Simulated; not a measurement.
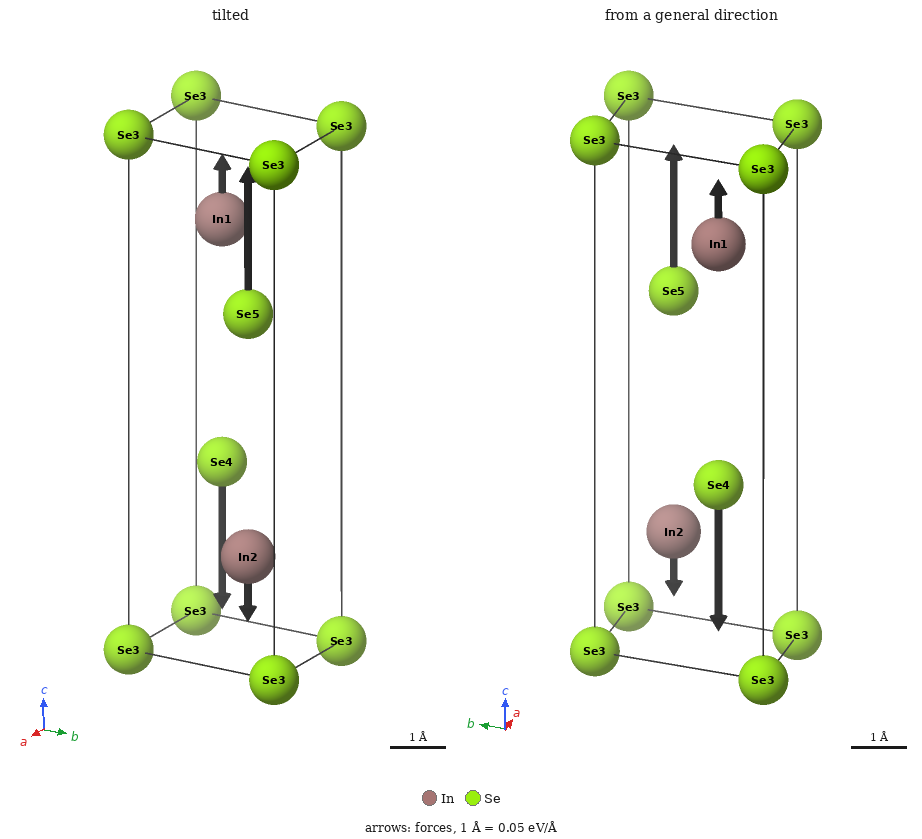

Drawn in the spheres-only manner and seen slightly off an axis and from a general direction. Lines trace the edges of the simulation cell. The arrows are the computed forces on the atoms.

System: In$_{2}$Se$_{3}$. Level of theory and settings: DFT, LDA, plane waves, PAW, wavefunction cutoff 420 eV, k-points on a 12×12×4 grid, Fermi-Dirac smearing of 0.02 eV, no spin polarisation.

Is the structure at rest?

Answer. No. The atoms still feel forces of up to about 0.12 eV/Å, above a usual threshold of 0.01 to 0.03 eV/Å.

Which atom is pushed hardest?

Answer. Se4 and Se5, about 0.12 eV/Å.

The structure comes from a structure listed in the Materials Project. Earlier steps of the study may have refined or changed the cell and positions. The program was used for an electronic-structure calculation on it.

Run time: the LDA single point behind this (5 atoms in its input) took 36 s of wall time on 2 threads of AMD EPYC 7R13 (Zen 3), with a peak memory of 1.3 GiB. The host was shared, so the time is rough. The program was a development build.
